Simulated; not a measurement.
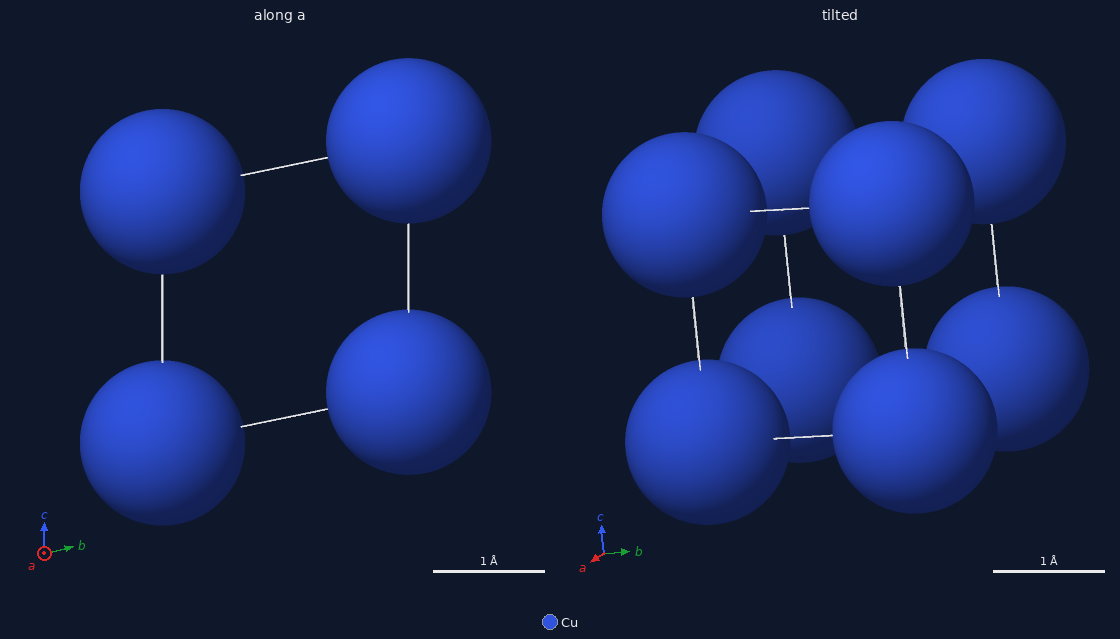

An orthographic spheres-only view of the structure, along the a axis and slightly off an axis. One simulation cell is framed, with atoms on its boundary repeated.

The run was set up as follows:
```yaml
crystal:
  lattice:
    - [-0.3917108446, 1.6343797309, 1.6343797309]
    - [1.6343797309, -0.3917108446, 1.6343797309]
    - [1.6343797309, 1.6343797309, -0.3917108446]
  atoms:
    - { symbol: Cu, position: [0.0, 0.0, 0.0] }
basis:
  ecutwfc: 420
kpoints:
  mp_grid: { grid: [24, 24, 24] }
hamiltonian:
  xc: pbe
scf:
  occupations: { method: gaussian, width: 0.15 }
output:
  forces: true
  stress: true
  eigenvalues: true
```
Run as:
```sh
dft run input.yaml --threads 1 --pin off --max-ram 2560MiB --backend cpu --events-out ev --progress --plain --runs-dir out
```

Method used: DFT PBE, scalar-relativistic, plane waves, PAW. It ran with a cutoff energy of 420 eV, a 24×24×24 sampling of the Brillouin zone, Gaussian smearing of 0.15 eV, no spin polarisation.

Question: Metal or not?

Answer: No gap: in this calculation bands cross the Fermi level.

Question: Would the cell expand or shrink if it could?

Answer: The computed pressure is 14.4 GPa (compressed: it would expand).

Its origin is a structure as deposited in the Crystallography Open Database. The cell was then strained or its atoms displaced on purpose. The program was used for an electronic-structure calculation on it.

At this level of theory the run's own cell isn't at rest (compressed, at 14 GPa), so its distances can differ from those at equilibrium, the more so the softer the solid.

A run of the PBE single point behind this needed 16 s of wall time on one thread of Intel Xeon Platinum 8259CL (Skylake/Cascade Lake), with a peak memory of 0.56 GiB. The host was shared, so the time is rough. The program was a development build.
